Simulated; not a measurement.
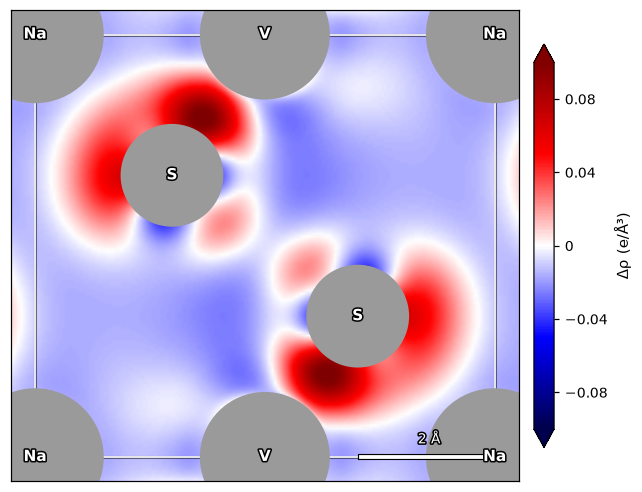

*NaVS2. Density of the crystal less the sum of free-atom densities: a map on the (110) plane of the conventional cell, with grey discs over the atomic cores. Cores are masked to 1.0 Å (Na), 0.9 Å (V) and 0.7 Å (S).*

Space group P-3m1; not relaxed (largest force 0.4 eV/Å); the calculation finds a residual pressure of about −6 GPa at this fixed cell; spin-polarised. Net moment 2.0 μB in the 4-atom cell of the calculation; other magnetic orders weren't tried. The cell comes from a database of computed structures, not from a measurement.

These are results of DFT LDA, scalar-relativistic, plane waves, PAW, not measurements.

In a PAW calculation such maps are meaningful between the atoms, not at the nuclei.

Where does charge go when the atoms form this crystal?

Answer. S–V (2.45 Å): Δρ is +0.08 e/Å³ at the midpoint.
- Na–S (2.86 Å): Δρ is +0.013 e/Å³ at the midpoint, so little or no bond charge builds up halfway.
- Na–V (3.34 Å): Δρ is −0.013 e/Å³ at the midpoint.
- Na–Na (3.55 Å): Δρ is −0.013 e/Å³ at the midpoint (this contact isn't in the plane drawn).
- Over the whole cell, outside the masked cores, the largest gain, 0.1 e/Å³, lies 0.9 Å from a sulfur nucleus and 1.5 Å from a vanadium one, and the largest loss lies at the edge of the masked core of S.
- In all about 0.15 e an atom is rearranged against the free atoms.
- Bader charges: Na +0.82, V +1.37 and S −1.09 e.

Does the calculation give a gap?

Answer. It is metallic at this level of theory.

Run time: the run behind this (4 atoms in its input) took 36 s of wall time on 2 threads of Arm Neoverse N1, with a peak memory of 0.41 GiB. Command: `dft run input.yaml --threads 2 --pin off --max-ram 4096MiB --backend cpu --events-out ev --progress --plain --runs-dir out`. The host was shared with other jobs. The program was a development build.
